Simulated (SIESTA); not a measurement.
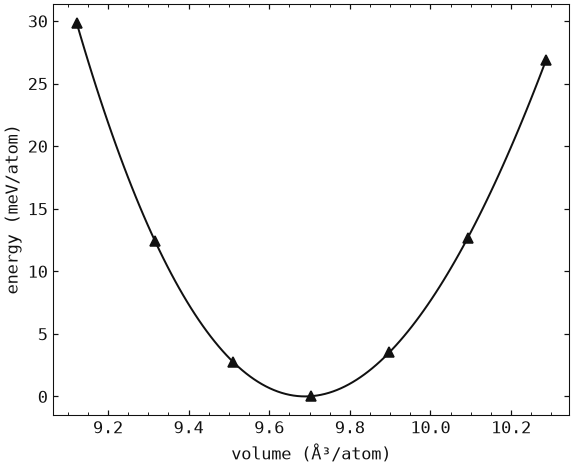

The picture above shows the energy against volume.

How it was computed, with SIESTA 5.4.2: DFT in numerical atomic orbitals with pseudopotentials, no spin polarisation; energies at scaled volumes of the given cell, shape and fractions fixed, counted from the fit's minimum, third-order Birch-Murnaghan fit. Level: PBEsol.

> For which of these solids was it computed?
A. CdO, Fm-3m (No. 225)
B. SiC, F-43m (No. 216)
C. CdGeAs₂, I-42d (No. 122)
D. TiO₂, P2_1/c (No. 14)

D, TiO₂: energy from 0.02 meV/atom to 29.83 meV/atom, V0 9.689 Å³/atom, B0 260 GPa. The others give: CdGeAs₂, energy from −0.02 meV/atom to 19.19 meV/atom, V0 25.29 Å³/atom, B0 61.6 GPa; SiC, energy from 0.35 meV/atom to 41.95 meV/atom, V0 10.48 Å³/atom, B0 220 GPa; CdO, energy from 0.02 meV/atom to 24.95 meV/atom, V0 12.98 Å³/atom, B0 151 GPa.

For CdGeAs₂, limits of the calculation: mulliken charges of long orbitals; the atomic fractions, and in a volume scan the shape, are frozen while scaling, which makes layered, chain and framework solids too stiff.

For CdO, limits of the calculation: mulliken charges of long orbitals.

For SiC, limits of the calculation: mulliken charges of long orbitals.

For TiO₂, limits of the calculation: mulliken charges of long orbitals; the atomic fractions, and in a volume scan the shape, are frozen while scaling, which makes layered, chain and framework solids too stiff.

Run times: 4 timed runs behind this (PBEsol equation of state; inputs of 2 to 12 atoms) took 3.5 to 26 min of wall time each, on one thread of Arm Neoverse V1 or Arm Neoverse V2. The hosts were shared, so the times are rough.
